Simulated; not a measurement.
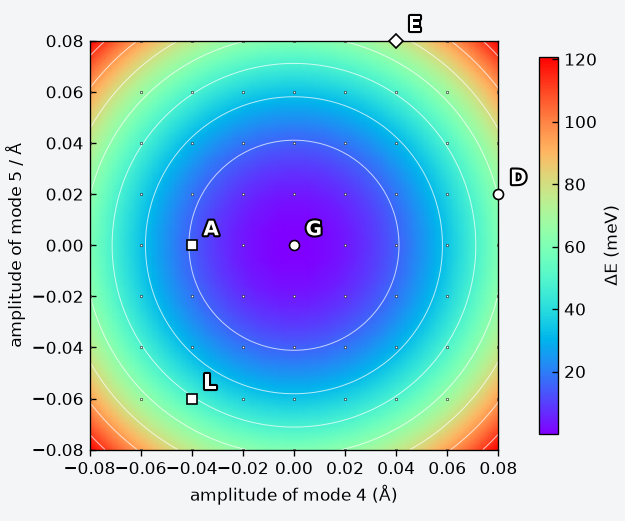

FeCo3 (Pm-3m, No. 221; 4 atoms in the cell). The energy is mapped over two normal modes frozen in (zone-centre modes of the 4-atom cell of this scan). The first coordinate is: amplitude of mode 4 (213 cm⁻¹), largest displacement; the second: amplitude of mode 5 (213 cm⁻¹), largest displacement. Nothing is relaxed (the cell and all other modes fixed). The scan uses a 9 × 9 grid; 15 points were computed and 66 follow by symmetry. Points are written as (first, second). Energies are in meV per cell, from the lowest grid point. The electronic state followed may not be the lowest one. Theory: DFT LDA, scalar-relativistic, plane waves, PAW. Settings: cutoff 520 eV, k-mesh 12×12×12, gaussian smearing 0.15 eV, spin-polarised.

Drawn: a smooth colour map with a few white contour lines, dots at the grid points, lettered points. Between grid points the surface is interpolated.

### Is L the lowest point of the computed grid?

No. L lies 49 meV above the lowest grid point, which is at (0.00 Å, 0.00 Å).

### What kind of point is each of A, G, L: minimum, saddle, maximum or slope?

A: on a slope; G: minimum; L: on a slope. (In these two coordinates alone; a stationary point may lie a little off the grid point.)

### Rank the lettered points by energy, lowest first.

G (0 meV), A (15 meV), L (49 meV), D (65 meV), E (76 meV).

PAW datasets: the set soft_1.

Time and hardware: a run of the calculation behind this (4 atoms in its input) took 29 min on 4 threads of Arm Neoverse V1. The command was `dft run input.yaml --threads 4 --pin off --max-ram 8192MiB --backend cpu --events-out ev --progress --plain --runs-dir out`. The host was shared with other jobs. The program was a development build.
